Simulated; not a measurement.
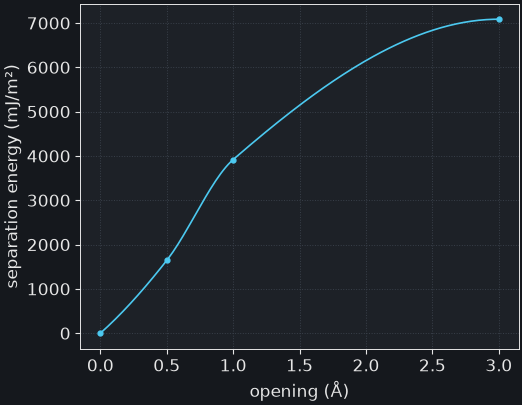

The plot gives the computed separation energy against opening for W₂N₃, space group Cm (No. 8).

The given structure:
```yaml
crystal:
  lattice:
    - [-2.48905, 4.28291, -0.00089]
    - [-2.48905, -4.28291, -0.00089]
    - [1.62934, 0.00000, 10.09154]
  atoms:
    - { symbol: W, position: [0.99831, 0.33501, 0.81012] }
    - { symbol: W, position: [0.49831, 0.83501, 0.31012] }
    - { symbol: W, position: [0.16887, 0.16887, 0.29795] }
    - { symbol: W, position: [0.66887, 0.66887, 0.79795] }
    - { symbol: W, position: [0.33501, 0.99831, 0.81012] }
    - { symbol: W, position: [0.83501, 0.49831, 0.31012] }
    - { symbol: W, position: [0.75319, 0.75319, 0.06750] }
    - { symbol: W, position: [0.25319, 0.25319, 0.56750] }
    - { symbol: N, position: [0.46648, 0.46648, 0.18069] }
    - { symbol: N, position: [0.96648, 0.96648, 0.68069] }
    - { symbol: N, position: [0.12124, 0.78520, 0.17953] }
    - { symbol: N, position: [0.62124, 0.28520, 0.67953] }
    - { symbol: N, position: [0.78520, 0.12124, 0.17953] }
    - { symbol: N, position: [0.28520, 0.62124, 0.67953] }
    - { symbol: N, position: [0.70578, 0.38920, 0.93132] }
    - { symbol: N, position: [0.20578, 0.88920, 0.43132] }
    - { symbol: N, position: [0.03040, 0.03040, 0.93242] }
    - { symbol: N, position: [0.53040, 0.53040, 0.43242] }
    - { symbol: N, position: [0.38920, 0.70578, 0.93132] }
    - { symbol: N, position: [0.88920, 0.20578, 0.43132] }
```

How it was computed, with an electronic-structure code: rigid opening of a crystal across a plane by lengthening cell vector c along the normal, one cut a cell, unrelaxed, by plane-wave density functional theory with PAW datasets, free energies less that of the undisturbed cell; scalar-relativistic. Level: PBEsol, no spin polarisation.

```csv
setting,value
wave cutoff,420 eV
k mesh,9×9×4
occupations,Gaussian
smearing width,0.15 eV
k shift,"(0, 0, 0) (mesh steps)"
start,relaxed
height of the cut,0 (fraction of cell vector c)
```

From this curve and the settings, what does the calculation give for the traction at the same points?

The traction goes from −0.01 GPa at opening 0.0 Å to 3.11 GPa at 3.0 Å, not monotonically, with a high of 48.75 GPa at 0.5 Å.

| opening (Å) | traction (GPa) |
| --- | --- |
| 0.0 | −0.01 |
| 0.5 | 48.75 |
| 1.0 | 38.85 |
| 3.0 | 3.11 |

Time and hardware: 4 of the runs behind this (PBEsol single point; inputs of 20 atoms) took 2.7 to 5 min of wall time each, on 2 threads of Arm Neoverse V1. Launch command: `dft run input.yaml --threads 2 --pin off --max-ram 5120MiB --backend cpu --events-out ev --progress --plain --runs-dir out`. The hosts were shared, so the times are rough. The program was a development build.
